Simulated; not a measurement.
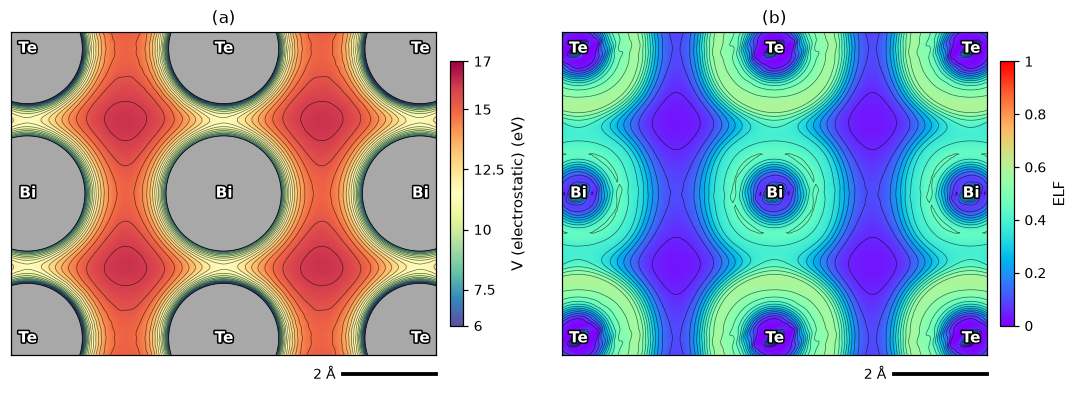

Figure 1: BiTe. (a) electrostatic potential (local pseudopotential plus Hartree) felt by an electron; (b) electron localisation function on the (100) plane of the conventional cell. Grey discs cover the atomic cores in the potential map.

Space group I4/mmm; changed on purpose from its base cell (strain -0.080 along x and y, -0.040 along z, atoms carried along); computed pressure about 18 GPa in this cell; computed without spin polarisation.

Level of theory: DFT PBE, scalar-relativistic, plane waves, PAW.

Core electrons are frozen (PAW), and the valence fields are smoothed inside the atomic spheres.

**Describe what can be read from this map.**

- The plane passes through Bi and Te nuclei.
- Bi–Te (3.11 Å): the ELF peaks at about 0.60 in the valence shell of Te, 1.2 Å from its nucleus, and drops to about 0.40 between the two atoms.
- The features right at Bi lie inside the PAW spheres, where the map follows smoothed inner orbitals and isn't to be read closely.
- Outside the cores the potential energy rises away from the atoms and is highest about 2.6 Å from the nearest atoms; its zero is arbitrary.

The PBE single point behind this (2 atoms in its input) took 18 s on one thread of AMD EPYC 7R43 (Zen 3), with a peak memory of 0.55 GiB. The command was `dft run input.yaml --threads 1 --pin off --max-ram 2560MiB --backend cpu --events-out ev --progress --plain --runs-dir out`. The host was shared, and the program was a development build.
